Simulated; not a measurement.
## Geometry relaxation, with input and output: Ga₂O₃ (part 2 of 2)

The same run, continued: Ga₂O₃ (10 atoms in the cell); DFT PBE, scalar-relativistic, plane waves, PAW, no spin polarisation; cutoff 420 eV, 10×10×6 k-mesh, Gaussian smearing of 0.02 eV. The structure derives from an entry of the Crystallography Open Database. It belongs to a series of runs on one base structure; here: the database's cell, atoms relaxed.

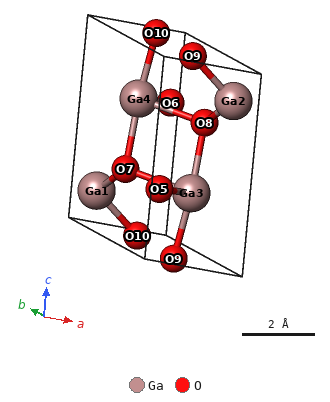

**Figure 1.** The geometry at step 4 of the log (ball-and-stick view of the reduced cell, seen slightly off an axis; atoms are numbered from 1 in the order of the input).

```
SCF converged after 4 iterations
Free energy (F): -18539.987649 eV
Harris-Foulkes:  -18539.987649 eV  (|F-HF|=1.99e-8)
Internal energy: -18539.987649 eV  (E = F + TS)
E sigma→0 (E₀):  -18539.987649 eV
Fermi energy:    9.429570 eV
--- Per-component energies (eV) ---
  E_band       = -88.783077
  E_kinetic    = 1521.904610
  E_local      = -9053.885253  (includes V_loc(G=0)·N_el)
  E_nonlocal   = 2021.453077
  E_hartree    = 4068.099352
  E_xc         = -713.184106
  E_vxc        = -791.171233  (∫ρ·V_xc dr)
  E_paw        = -8942.468828  (= ΣΔE_a)
  E_vpaw       = -1923.296458  (= ΣTr[D̂ρ^β])
  E_aug_tail   = 0.014400  (compensation charges beyond the density's cutoff)
  E_ewald      = -7441.920899
  E_smearing   = -0.000000  (= −TS)
  E_closure    = -0.000000  (closes the sum)
  Σ components = -18539.987649   (vs F -18539.987649, Δ=0.00e0)
--- Forces (eV/Å), atoms counted from 1 ---
  atom   1  Ga    -0.00040680     0.00000000     0.00031421
  atom   2  Ga     0.00040680    -0.00000000    -0.00031421
  atom   3  Ga    -0.00020563     0.00000000     0.00144075
  atom   4  Ga     0.00020563    -0.00000000    -0.00144075
  atom   5  O     -0.00076133    -0.00000000    -0.00031265
  atom   6  O      0.00076133     0.00000000     0.00031265
  atom   7  O     -0.00009499     0.00000000    -0.00131065
  atom   8  O      0.00009499    -0.00000000     0.00131065
  atom   9  O      0.00160910     0.00000000     0.00013625
  atom  10  O     -0.00160910    -0.00000000    -0.00013625
  max |Σ_I F_I| component: 2.17e-19 eV/Å
--- Stress (GPa, compression-positive) ---
        8.037036       0.000000       0.160217
        0.000000       8.623241      -0.000000
        0.160215      -0.000000       8.506547
  P = ⅓ Tr σ = 8.3889 GPa (83.889 kbar)
--- Band table (eV; the first three rows and the last of 172) ---
  k-point 0: bands = ["-10.6891", "-9.5027", "-9.4922", "-9.3758", "-8.9104", "-8.9048", "-4.7209", "-4.6816", "-4.6765", "-4.6335", "-4.4985", "-4.4944", "-4.4856", "-4.4786", "-4.4265", "-4.2981", "-4.2949", "-4.2894", "-4.2503", "-4.2404", "-4.2266", "-4.2177", "-4.1595", "-4.0741", "-3.9196", "-3.8959", "1.2341", "2.2876", "3.4385", "4.0856", "4.7159", "5.6234", "5.6603", "6.0220", "6.2631", "6.3795", "6.5311", "6.7230", "7.3031", "7.5599", "7.5611", "7.7387", "7.9501", "8.2113", "10.6206", "13.9089", "14.9734", "14.9853", "16.0333", "16.9893", "17.6197", "17.7599", "19.4878", "20.5998"]
  k-point 1: bands = ["-10.6392", "-9.6107", "-9.4875", "-9.3330", "-8.9741", "-8.8491", "-4.7128", "-4.6826", "-4.6773", "-4.6321", "-4.5541", "-4.4972", "-4.4857", "-4.4674", "-4.4186", "-4.3090", "-4.3000", "-4.2946", "-4.2773", "-4.2300", "-4.2165", "-4.2142", "-4.1586", "-4.0527", "-4.0045", "-3.7672", "1.3567", "2.4291", "3.2890", "4.1065", "4.7748", "5.5948", "5.7980", "5.9930", "6.2143", "6.3133", "6.4615", "6.6610", "7.1563", "7.5672", "7.5745", "7.6419", "7.8829", "7.9920", "11.1029", "14.0375", "14.8465", "15.0901", "15.9098", "17.0836", "17.3333", "18.0116", "19.7216", "20.7176"]
  k-point 2: bands = ["-10.5104", "-9.8086", "-9.4953", "-9.2711", "-9.0193", "-8.8259", "-4.6927", "-4.6840", "-4.6794", "-4.6253", "-4.6203", "-4.5486", "-4.4651", "-4.4394", "-4.4184", "-4.3338", "-4.3267", "-4.2968", "-4.2853", "-4.2438", "-4.2144", "-4.1850", "-4.1571", "-4.0627", "-4.0120", "-3.6436", "1.7134", "2.6714", "3.0048", "4.0494", "4.9808", "5.6502", "5.6612", "6.0089", "6.1801", "6.2456", "6.3361", "6.6725", "6.8897", "7.1001", "7.5827", "7.6133", "7.7284", "7.9492", "12.0547", "13.8804", "14.8157", "15.2689", "15.9398", "16.5264", "17.7647", "18.1940", "20.0380", "20.2308"]
  k-point 171: bands = ["-10.2847", "-9.8408", "-9.6731", "-9.3622", "-9.0659", "-8.7714", "-4.6980", "-4.6912", "-4.6871", "-4.6705", "-4.6202", "-4.6195", "-4.4886", "-4.4448", "-4.4388", "-4.4161", "-4.3493", "-4.3443", "-4.2829", "-4.2805", "-4.2117", "-4.2044", "-4.1547", "-4.1215", "-3.6380", "-3.4397", "2.5811", "2.7663", "3.0480", "3.6053", "4.5398", "5.1239", "5.2664", "5.5663", "5.8560", "6.0180", "6.4531", "6.9979", "7.3670", "7.5044", "7.5598", "7.6634", "7.6801", "8.2174", "13.4113", "13.5212", "14.5015", "14.7398", "15.3571", "15.8417", "17.9780", "18.5623", "19.9761", "20.2582"]
--- Relaxed structure (6 steps of the walk, 6 accepted, 0 SCFs on fresh bases) ---
  F+E_penalty+E_count = -18539.98764944 eV   max|allowed force component| = 1.609e-3 eV/Å
  atoms:
    - { symbol: Ga, position: [0.09146011097947991, 0.09146011097947991, 0.7957062261848308] }
    - { symbol: Ga, position: [0.9085398890205199, 0.9085398890205199, 0.2042937738151692] }
    - { symbol: Ga, position: [0.659229198985455, 0.659229198985455, 0.3132807672285793] }
    - { symbol: Ga, position: [0.3407708010145452, 0.3407708010145452, 0.6867192327714207] }
    - { symbol: O, position: [0.16900210378419303, 0.16900210378419303, 0.10896357389412646] }
    - { symbol: O, position: [0.8309978962158069, 0.8309978962158069, 0.8910364261058735] }
    - { symbol: O, position: [0.17221244015644677, 0.17221244015644677, 0.5602006510505355] }
    - { symbol: O, position: [0.8277875598435533, 0.8277875598435533, 0.4397993489494645] }
    - { symbol: O, position: [0.49644495762417784, 0.49644495762417784, 0.25363583549621715] }
    - { symbol: O, position: [0.5035550423758222, 0.5035550423758222, 0.7463641645037827] }
```

Trajectory as extended XYZ (Å, eV, eV/Å), 6 frames, from step=1 to step=6
```
10
Lattice="6.1070 -1.5186 0.0000 6.1070 1.5186 0.0000 -1.3860 0.0000 5.6300" Properties=species:S:1:pos:R:3:forces:R:3 step=1 energy=-18539.97252
Ga    0.0041    0.0000    4.4736    0.1073   0.0000   0.0618
Ga   10.8240    0.0000    1.1564   -0.1073   0.0000  -0.0618
Ga    7.6096    0.0000    1.7679   -0.0198   0.0000   0.0664
Ga    3.2184    0.0000    3.8621    0.0198   0.0000  -0.0664
O     1.8570    0.0000    0.6182    0.2047   0.0000  -0.0772
O     8.9710    0.0000    5.0118   -0.2047   0.0000   0.0772
O     1.3361    0.0000    3.1708   -0.0161   0.0000  -0.0531
O     9.4919    0.0000    2.4592    0.0161   0.0000   0.0531
O     5.7013    0.0000    1.4447    0.1670   0.0000   0.0526
O     5.1267    0.0000    4.1853   -0.1670   0.0000  -0.0526
10
Lattice="6.1070 -1.5186 0.0000 6.1070 1.5186 0.0000 -1.3860 0.0000 5.6300" Properties=species:S:1:pos:R:3:forces:R:3 step=2 energy=-18539.98365
Ga    0.0043    0.0000    4.4740    0.0814   0.0000   0.0329
Ga   10.8237    0.0000    1.1560   -0.0814   0.0000  -0.0329
Ga    7.6199    0.0000    1.7617   -0.0401   0.0000   0.0494
Ga    3.2081    0.0000    3.8683    0.0401   0.0000  -0.0494
O     1.8872    0.0000    0.6119    0.0924   0.0000  -0.0281
O     8.9408    0.0000    5.0182   -0.0924   0.0000   0.0281
O     1.3306    0.0000    3.1633    0.0024   0.0000  -0.0547
O     9.4974    0.0000    2.4667   -0.0024   0.0000   0.0547
O     5.7102    0.0000    1.4366    0.1120   0.0000   0.0310
O     5.1178    0.0000    4.1934   -0.1120   0.0000  -0.0310
10
Lattice="6.1070 -1.5186 0.0000 6.1070 1.5186 0.0000 -1.3860 0.0000 5.6300" Properties=species:S:1:pos:R:3:forces:R:3 step=3 energy=-18539.98716
Ga    0.0103    0.0000    4.4745    0.0192   0.0000   0.0189
Ga   10.8177    0.0000    1.1555   -0.0192   0.0000  -0.0189
Ga    7.6244    0.0000    1.7588   -0.0404   0.0000   0.0131
Ga    3.2036    0.0000    3.8712    0.0404   0.0000  -0.0131
O     1.9127    0.0000    0.6091   -0.0054   0.0000  -0.0238
O     8.9153    0.0000    5.0209    0.0054   0.0000   0.0238
O     1.3293    0.0000    3.1537   -0.0391   0.0000   0.0014
O     9.4987    0.0000    2.4763    0.0391   0.0000  -0.0014
O     5.7158    0.0000    1.4310    0.0066   0.0000  -0.0031
O     5.1123    0.0000    4.1991   -0.0066   0.0000   0.0031
10
Lattice="6.1070 -1.5186 0.0000 6.1070 1.5186 0.0000 -1.3860 0.0000 5.6300" Properties=species:S:1:pos:R:3:forces:R:3 step=4 energy=-18539.98749
Ga    0.0114    0.0000    4.4776   -0.0013   0.0000  -0.0011
Ga   10.8166    0.0000    1.1524    0.0013   0.0000   0.0011
Ga    7.6218    0.0000    1.7607   -0.0192   0.0000   0.0137
Ga    3.2062    0.0000    3.8693    0.0192   0.0000  -0.0137
O     1.9133    0.0000    0.6105    0.0009   0.0000   0.0097
O     8.9147    0.0000    5.0195   -0.0009   0.0000  -0.0097
O     1.3267    0.0000    3.1546    0.0089   0.0000  -0.0175
O     9.5013    0.0000    2.4754   -0.0089   0.0000   0.0175
O     5.7151    0.0000    1.4284   -0.0016   0.0000   0.0025
O     5.1129    0.0000    4.2017    0.0016   0.0000  -0.0025
10
Lattice="6.1070 -1.5186 0.0000 6.1070 1.5186 0.0000 -1.3860 0.0000 5.6300" Properties=species:S:1:pos:R:3:forces:R:3 step=5 energy=-18539.98763
Ga    0.0135    0.0000    4.4798    0.0149   0.0000   0.0084
Ga   10.8145    0.0000    1.1502   -0.0149   0.0000  -0.0084
Ga    7.6173    0.0000    1.7643    0.0095   0.0000  -0.0066
Ga    3.2107    0.0000    3.8657   -0.0095   0.0000   0.0066
O     1.9132    0.0000    0.6136   -0.0053   0.0000  -0.0035
O     8.9148    0.0000    5.0164    0.0053   0.0000   0.0035
O     1.3268    0.0000    3.1539   -0.0039   0.0000   0.0025
O     9.5012    0.0000    2.4761    0.0039   0.0000  -0.0025
O     5.7123    0.0000    1.4278    0.0009   0.0000   0.0026
O     5.1157    0.0000    4.2022   -0.0009   0.0000  -0.0026
10
Lattice="6.1070 -1.5186 0.0000 6.1070 1.5186 0.0000 -1.3860 0.0000 5.6300" Properties=species:S:1:pos:R:3:forces:R:3 step=6 energy=-18539.98765
Ga    0.0143    0.0000    4.4798   -0.0004   0.0000   0.0003
Ga   10.8138    0.0000    1.1502    0.0004   0.0000  -0.0003
Ga    7.6176    0.0000    1.7638   -0.0002   0.0000   0.0014
Ga    3.2104    0.0000    3.8662    0.0002   0.0000  -0.0014
O     1.9132    0.0000    0.6135   -0.0008   0.0000  -0.0003
O     8.9148    0.0000    5.0165    0.0008   0.0000   0.0003
O     1.3270    0.0000    3.1539   -0.0001   0.0000  -0.0013
O     9.5010    0.0000    2.4761    0.0001   0.0000   0.0013
O     5.7120    0.0000    1.4280    0.0016   0.0000   0.0001
O     5.1160    0.0000    4.2020   -0.0016   0.0000  -0.0001
```

The run was set up as follows.

Input file
```yaml
crystal:
  lattice:
    - [6.107, -1.51855, 0.0]
    - [6.107, 1.51855, 0.0]
    - [-1.3859888959, 0.0, 5.630008738]
  atoms:
    - { symbol: Ga, position: [0.0905, 0.0905, 0.7946] }
    - { symbol: Ga, position: [0.9095, 0.9095, 0.2054] }
    - { symbol: Ga, position: [0.65866, 0.65866, 0.31402] }
    - { symbol: Ga, position: [0.34134, 0.34134, 0.68598] }
    - { symbol: O, position: [0.1645, 0.1645, 0.1098] }
    - { symbol: O, position: [0.8355, 0.8355, 0.8902] }
    - { symbol: O, position: [0.1733, 0.1733, 0.5632] }
    - { symbol: O, position: [0.8267, 0.8267, 0.4368] }
    - { symbol: O, position: [0.4959, 0.4959, 0.2566] }
    - { symbol: O, position: [0.5041, 0.5041, 0.7434] }
basis:
  ecutwfc: 420
kpoints:
  mp_grid: { grid: [10, 10, 6] }
hamiltonian:
  xc: pbe
scf:
  occupations: { method: gaussian, width: 0.02 }
output:
  forces: true
  stress: true
  eigenvalues: true
relax:
  adjacent_minimum: "off"
  f_tol: 0.01
  max_steps: 40
```

Launch command:
```bash
dft run input.yaml --threads 2 --pin off --max-ram 5120MiB --backend cpu --events-out ev --progress --plain --runs-dir out
```

Results in brief

| quantity | value |
| --- | --- |
| outcome | converged |
| space group (tolerance 0.01 Å) | C2/m (12) |
| electrons treated | 88 |
| free energy | −18539.9876 eV |
| Fermi energy | 9.430 eV |
| gap on the k-point mesh | 2.38 eV |
| pressure | 8.39 GPa |
| final volume | 104.42 Å³ |
| largest force (length of the vector) at the end | 0.002 eV/Å |
| final cell | a = 6.293 Å, b = 6.293 Å, c = 5.798 Å, α = 103.41°, β = 103.41°, γ = 27.93° |
| hardware | 2 threads of Intel Xeon (Sapphire Rapids), 176 GiB of memory available, shared host |
| wall time | 2.5 min (CPU time 4.8 min) |
| peak memory | 0.94 GiB |

The program warns: the SCF threshold is looser than advised for the printed stress. The cell is under a pressure of 8.4 GPa at this level, so it is not at its volume of zero pressure.
